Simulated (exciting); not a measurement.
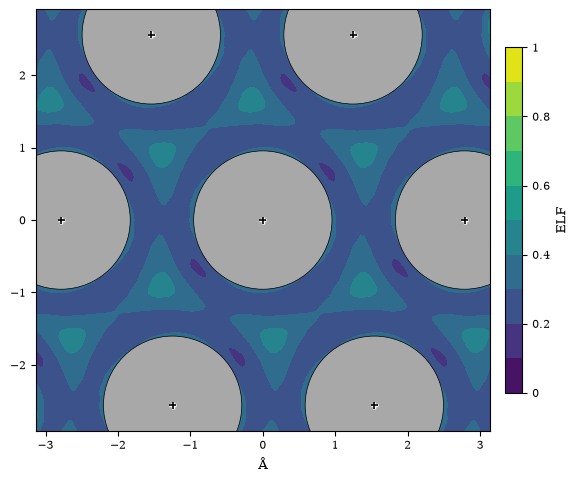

The ELF on a plane through atoms (crosses mark nuclei in the plane; grey discs cover the cores).

All numbers below come from exciting, Kohn-Sham DFT of a periodic cell, PBE, all-electron LAPW+lo, shipped species files.

Candidates:
A. NaCl, a = 3.50 Å, b = 3.50 Å, c = 3.50 Å, α = 90.00°, β = 90.00°, γ = 90.00°. Space group Pm-3m; a cell that goes back to a database of computed crystals (as listed there, or changed since), not necessarily the ambient phase.
B. Mo, a = 2.63 Å, b = 2.79 Å, c = 2.84 Å, α = 64.03°, β = 64.98°, γ = 65.39°. Space group P-1.
C. Ir, a = 3.83 Å, b = 3.83 Å, c = 3.83 Å, α = 90.00°, β = 90.00°, γ = 90.00°. Space group Fm-3m.

### Which system is this?

Candidate B: Mo on the (100) plane of the conventional cell, which holds Mo. Mo–Mo (2.79 Å): the ELF is about 0.30 at the midpoint (no shared electron pair shows on this line). Mo–Mo (2.84 Å): the ELF is about 0.30 at the midpoint: no shared electron pair shows on this line.

Timing: 3 timed runs behind this (PBE single point) needed 47 s to 3.9 min of wall time each, on one thread of Arm Neoverse V2 or Intel Xeon Platinum 8259CL (Skylake/Cascade Lake). Launch command: `OMP_NUM_THREADS=1 exciting_smp`. The hosts were shared with other jobs.
